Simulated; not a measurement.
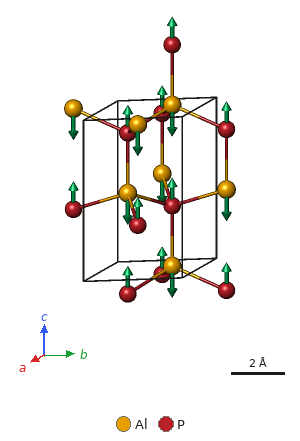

Phonons of crystalline AlP relaxed at 5 GPa, space group P6₃mc (No. 186), at the zone centre. The optical levels lie at 88 (×2), 338, 426, 450 (×2), 455, 460 (×2) cm⁻¹. One mode is drawn. Displacements are drawn as green arrows; their common scale and sign are arbitrary. The picture is a ball-and-stick view of the cell of the calculation, seen slightly off an axis.

The calculation used an electronic-structure code, DFT PBEsol, scalar-relativistic, plane waves, PAW. Settings: plane-wave cutoff 420 eV; k-point mesh 12 × 12 × 6; occupations fixed; target pressure 5 GPa; no spin polarisation.

Frequencies are those without the non-analytic (LO–TO) term.

### Which of these frequencies is the drawn mode's?

The level at 455 cm⁻¹. This is the A₁ mode, optical level 5 of 6, counted from below, infrared- and Raman-active by symmetry. The Al sublattice moves against the P sublattice, along c; it stretches short Al–P bonds (2.33 Å); the kinetic energy is shared as Al 53 %, P 47 %. Its infrared intensity is 17 (D/Å)²/amu.

Cost: the PBEsol phonon run behind this needed 2.7 min of wall time on one thread of AMD EPYC 7R43 (Zen 3), with a peak memory of 1.2 GiB. The command was `dft run input.yaml --threads 1 --pin off --max-ram 3072MiB --backend cpu --events-out ev --progress --plain --runs-dir out`. The host was shared, and the program was a development build.
